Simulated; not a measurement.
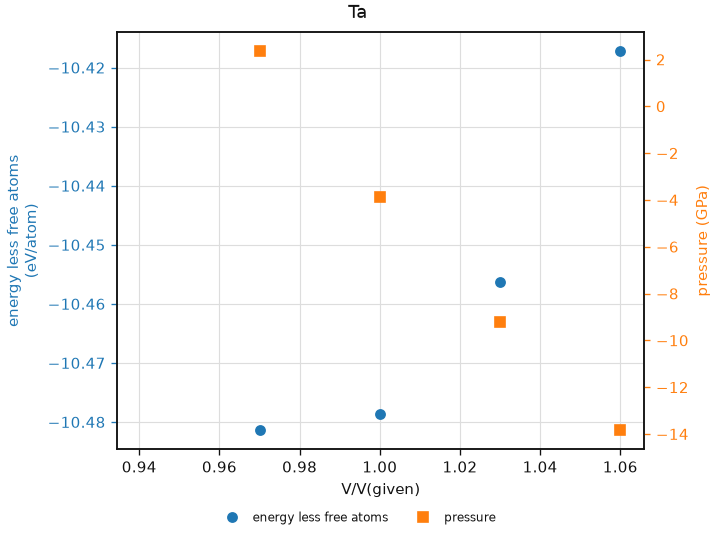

The picture above shows the energy less free atoms and pressure against V/V(given) for Ta, space group Im-3m (No. 229).

Structure:
```
CELL_PARAMETERS angstrom
-1.65128 1.65128 1.65128
1.65128 -1.65128 1.65128
1.65128 1.65128 -1.65128
ATOMIC_POSITIONS crystal
Ta 0.00000 0.00000 0.00000
```

Computed with an electronic-structure code: periodic Kohn-Sham DFT of a crystal at fixed atoms, scaled to the stated factor times the given cell; pressure positive in compression, energy less spherical unpolarised free atoms. Level: PBEsol.

method all-electron LAPW; relativity scalar; k mesh 17×17×17; occupations Fermi–Dirac; smearing width 0.08 eV; basis error target 0.5 (meV/atom); nucleus Gaussian.

V(given) is 18.01 Å³/atom.

The point at V/V(given) 0.941 is left out of the plot. What does the calculation give there?

```json
{"V/V(given)": "0.941", "energy less free atoms (eV/atom)": "-10.4621", "pressure (GPa)": "9.4"}
```

Limits of the calculation: no spin-orbit coupling on heavy atoms.

Cost: 5 timed runs behind this needed 17 to 21 s of wall time each (median 19 s), on one thread of Intel Xeon Platinum 8488C (Sapphire Rapids). Launch command: `dft run input.yaml --threads 1 --pin off --max-ram 3072MiB --backend cpu --events-out ev --progress --plain --runs-dir out`. The hosts were shared, and the program was a development build.
